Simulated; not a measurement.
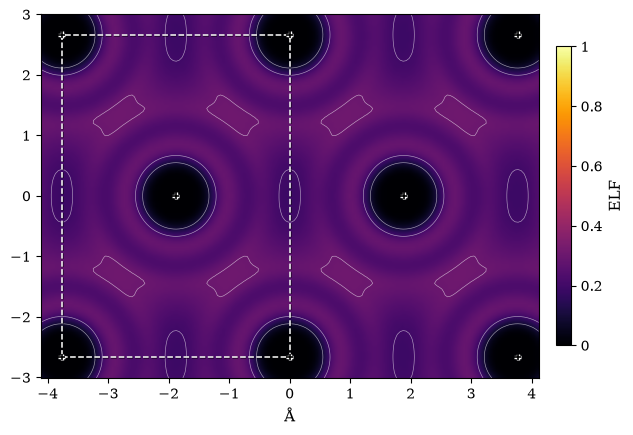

The electron localisation function on a plane through atoms (crosses mark nuclei in the plane).

These are results of Kohn-Sham DFT of a periodic cell, PBE0, built-in PAW, not measurements.

Candidates:
A. Ni, a = 2.77 Å, b = 2.77 Å, c = 2.77 Å, α = 90.00°, β = 90.00°, γ = 90.00°. Space group Im-3m; a cell that goes back to a database of computed crystals (as listed there, or changed since), not necessarily the ambient phase; spin-polarised.
B. In, a = 3.77 Å, b = 3.77 Å, c = 3.77 Å, α = 90.00°, β = 90.00°, γ = 90.00°. Space group Im-3m; a cell that goes back to a database of computed crystals (as listed there, or changed since), not necessarily the ambient phase.
C. Zn, a = 3.93 Å, b = 3.93 Å, c = 3.93 Å, α = 90.00°, β = 90.00°, γ = 90.00°. Space group Fm-3m; a cell that goes back to a database of computed crystals (as listed there, or changed since), not necessarily the ambient phase.

Which candidate gave the map?

Candidate B: In on the (101) plane of the conventional cell, which holds In. In–In (3.26 Å): the ELF is about 0.30 at the midpoint (no shared electron pair shows on this line).

Wall time of the runs: PBE0 single point (2 runs), 6.2 to 9 s each on 2 threads, plus one NVIDIA H100 GPU for one of the runs; PBE0 cell relaxation, 49 s on 2 threads. They ran on 2 threads of various AMD EPYC and Arm Neoverse processors, plus one NVIDIA H100 GPU for one of the runs. This isn't a like-for-like benchmark. The hosts were shared with other jobs. The program was a development build.
